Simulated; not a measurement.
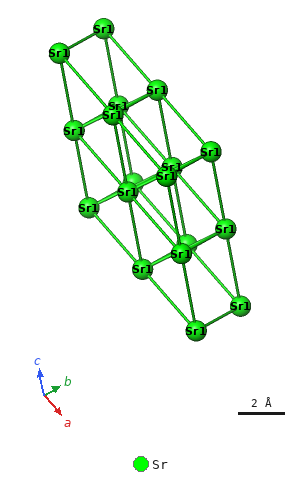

Solid Sr (Im-3m): the ratio of the cell's length along z to its lengths across, counted as 1 for the reference, is changed at fixed volume (a tetragonal or Bain path), with the atoms kept at their fractional coordinates. x, y and z are the Cartesian axes of the input. The picture shows the reference cell. Style: ball-and-stick. Shown: the cell of the calculation, repeated 2 × 1 × 2 with one cell outlined, slightly off an axis.

All numbers below come from an electronic-structure code, DFT PBEsol, scalar-relativistic, plane waves, PAW. Set-up: plane-wave cutoff 420 eV; k-point mesh 16 × 16 × 16; occupations gaussian; smearing width 0.15 eV; no spin polarisation. Energies (free energies at the smearing named) are counted from the cell as listed in its source, which wasn't relaxed.

```xyz
1
Lattice="-2.4250 2.4250 2.4250 2.4250 -2.4250 2.4250 2.4250 2.4250 -2.4250" Properties=species:S:1:pos:R:3 pbc="T T T"
Sr    0.0000    0.0000    0.0000
```

Predict the energy profile (the relative ratio: 0.650, 0.707, 0.780, 0.850, 0.920, 0.960, 1.000, 1.050, 1.100, 1.200, 1.300, 1.414, 1.500).

| axial ratio over its reference value | E − E(ref) (meV/atom) |
| --- | --- |
| 0.650 | 247.9 |
| 0.707 | 126.6 |
| 0.780 | 44.7 |
| 0.850 | 12.0 |
| 0.920 | 1.8 |
| 0.960 | 0.3 |
| 1.000 | 0.0 |
| 1.050 | 0.1 |
| 1.100 | −0.1 |
| 1.200 | −2.8 |
| 1.300 | −7.3 |
| 1.414 | −10.2 |
| 1.500 | −7.7 |

The lowest computed point lies at the relative ratio 1.414 (−10.2 meV/atom). The unrelaxed reference is under a pressure of −1.1 GPa. The distortion takes the space group from Im-3m to I4/mmm. At the relative ratio 1.50 the cell of the drawing goes a 4.200 → 4.367 Å, b 4.200 → 4.367 Å, c 4.200 → 4.367 Å, α 109.5° → 122.0°, β 109.5° → 122.0°, γ 109.5° → 86.6°.

The computed profile:

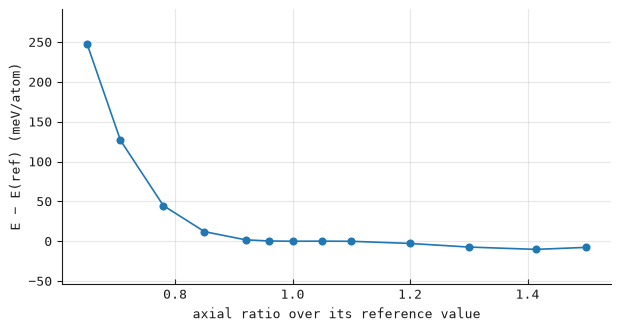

Timing: 13 of the runs behind this (PBEsol single point) took 4.1 to 14 s of wall time each (median 9.7 s), on one thread of Arm Neoverse V1. Launch command: `dft run input.yaml --threads 1 --pin off --max-ram 2560MiB --backend cpu --events-out ev --progress --plain --runs-dir out`. The hosts were shared with other jobs. The program was a development build.
